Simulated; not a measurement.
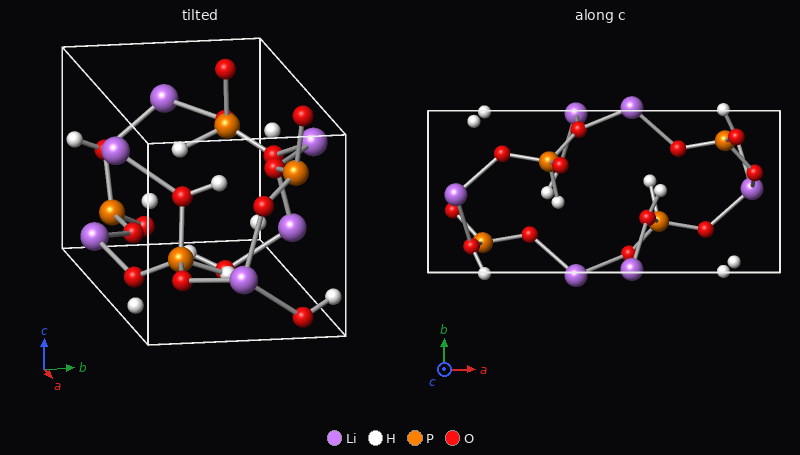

Drawn in the ball-and-stick manner and seen slightly off an axis and along the c axis. The conventional unit cell is drawn as a box.

Cell dimensions are a = 11.176 Å, b = 5.135 Å, c = 5.260 Å, α = 90.00°, β = 90.00°, γ = 90.00°.

Q: Determine the stoichiometry.

A: LiPH₂O₃. The cell holds 4 Li, 4 P, 8 H, 12 O, counting shared atoms by their share.

Q: Which atoms are bonded to P?

A: Each P has three O and one H in a distorted tetrahedral arrangement (about 1.5 to 1.6 Å to O, 1.4 Å to H).

Q: How do the bonded atoms link up through the crystal?

A: With all bonds counted the structure is a three-dimensional framework. Leaving out the bonds to Li, what remains is separate PH2O3 groups.

Starting structure: a structure listed in the Materials Project. Earlier steps of the study may have refined or changed the cell and positions. It was the input of a calculation with the program.

Cost: the run behind this (28 atoms in its input) took 43 s (wall time) on one thread of Intel Xeon Platinum 8488C (Sapphire Rapids). The host was shared with other jobs. The program was a development build.
